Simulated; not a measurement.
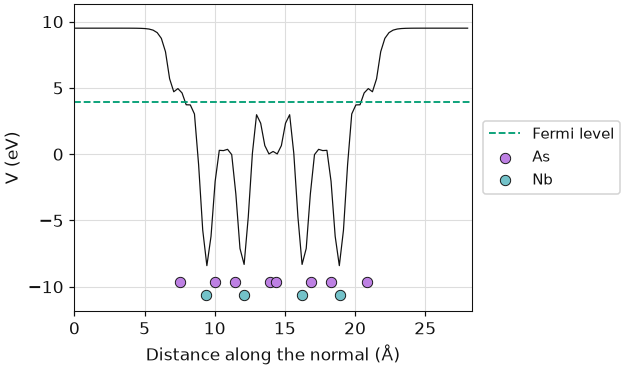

Plane-averaged electrostatic potential energy of an electron across the slab; circles at the bottom mark the heights of the atoms.

The input:

```
crystal:
  lattice:
    - [3.4105066135, 0.0, 0.0]
    - [-1.7052533067, 4.717421721, 0.0]
    - [0.0, 0.0, 28.3178778748]
  atoms:
    - { symbol: As, position: [0.0749402875, 0.1498805749, 0.2648503547] }
    - { symbol: Nb, position: [0.4860678903, 0.9721357806, 0.3315744969] }
    - { symbol: As, position: [0.7708524338, 0.5417048675, 0.353117967] }
    - { symbol: As, position: [0.0479369305, 0.095873861, 0.404830966] }
    - { symbol: Nb, position: [0.332721474, 0.665442948, 0.426374436] }
    - { symbol: As, position: [0.7438490768, 0.4876981537, 0.4930985783] }
    - { symbol: As, position: [0.4843349696, 0.9686699392, 0.5069014217] }
    - { symbol: Nb, position: [0.8954625724, 0.7909251449, 0.573625564] }
    - { symbol: As, position: [0.1802471159, 0.3604942318, 0.595169034] }
    - { symbol: As, position: [0.4573316127, 0.9146632253, 0.646882033] }
    - { symbol: Nb, position: [0.7421161561, 0.4842323123, 0.6684255031] }
    - { symbol: As, position: [0.153243759, 0.3064875179, 0.7351496453] }
basis:
  ecutwfc: 420
kpoints:
  mp_grid: { grid: [11, 8, 1] }
hamiltonian:
  xc: pbe
scf:
  occupations: { method: gaussian, width: 0.1 }
output:
  forces: true
  stress: true
  eigenvalues: true
  write_density: true
  write_potential: true
  elf: true
  volumetric_format: npy
efield:
  axis: 3
  dipole_correction: true
  ramp_width: 0.04
```

Command:
```bash
dft run input.yaml --threads 1 --pin off --max-ram 2560MiB --backend cpu --events-out ev --progress --plain --runs-dir out
```

### Read off the work function of each face.

The work function is 5.55 eV, the same on both faces. The two vacuum levels agree, so the slab has no net dipole along its normal.

### How thick are slab and vacuum?

The outermost atoms are 13.3 Å apart, which leaves 15.0 Å of vacuum in a cell 28.3 Å high.

The atoms aren't at rest in this cell (largest force 0.6 eV/Å), so the relaxed material can differ.

The PBE single point behind this (12 atoms in its input) took 5.1 min (wall time) on one thread of Intel Xeon Platinum 8375C (Ice Lake), with a peak memory of 1.6 GiB. The host was shared, and the program was a development build.
